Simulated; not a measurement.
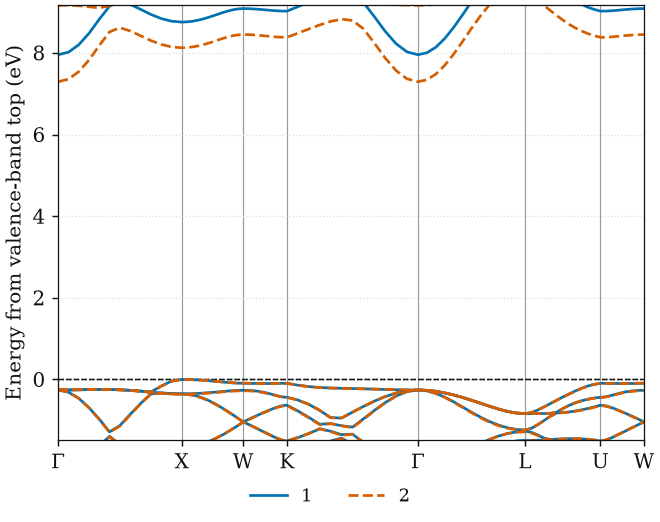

Band structures of fluorite-type CaF₂, space group Fm-3m (No. 225), 3 atoms in the primitive cell (cubic a = 5.462 Å), by two methods on the same cell. Each is counted from its own valence-band top.

Which curve is which? The methods: r2SCAN, PBE.

Answer. 1 is r2SCAN; 2 is PBE. r2SCAN gives a gap of 7.95 eV along the path and PBE gives a gap of 7.29 eV along the path.

Settings. r2SCAN: all-electron LAPW, no spin polarisation, no spin-orbit coupling, 8×8×8 k mesh, Fermi-Dirac smearing of 0.05 eV. PBE: all-electron LAPW, no spin polarisation, no spin-orbit coupling, 8×8×8 k mesh, Fermi-Dirac smearing of 0.05 eV.

LDA, GGA and most meta-GGA functionals understate gaps.

Wall time of the runs with 3 atoms in the input: PBE band structure, 6.1 s; r2SCAN band structure, 6.7 s. They ran on 2 threads of Arm Neoverse V2. This isn't a like-for-like benchmark. The hosts were shared with other jobs. The program was a development build.
